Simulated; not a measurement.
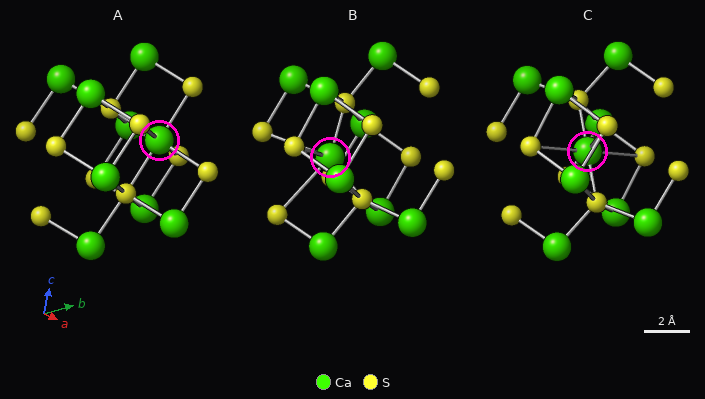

3 geometries from a converged minimum-energy path of a defect cell of composition Ca7S8 (cell charge −2) with a Ca vacancy (15 atoms in the cell), shuffled. The picture is a ball-and-stick view of the atoms within 5.0 Å of the middle of the path, seen slightly off an axis. The moving atom is ringed, with any periodic copies. Bonds to atoms that aren't drawn are left out.

Method: DFT PBEsol, scalar-relativistic, plane waves, PAW. Set-up: plane-wave cutoff 420 eV; k-point mesh 4 × 4 × 4; Gaussian smearing 0.05 eV; 7 movable images; climbing image from the first iteration; force threshold 0.05 eV/Å; iteration limit 60.

Q: One of them is the converged climbing image. Which?

A: C. In order along the path, whose images run from 0 to 8: A (image 0, 0.00 eV), C (image 4, +2.10 eV), B (image 6, +0.95 eV). It is a vacancy jump: a nearby atom moves into the empty site and leaves its own site empty. A Ca atom travels furthest, 3.98 Å from end to end, along −b, on a straight line. At the highest image its nearest neighbour (S) is 2.45 Å away, against 2.82 Å at the start, and the surrounding atoms stand up to 0.42 Å off the mean of their end positions.

Limits of the set-up: the periodic images lie only 8.0 Å apart, so the values are limited by the cell's size; the cell is charged, on a uniform background, and energies carry no finite-size correction.

The run took 15 min on 4 threads of Arm Neoverse V1, with other jobs on the host, peak memory 4.4 GiB.
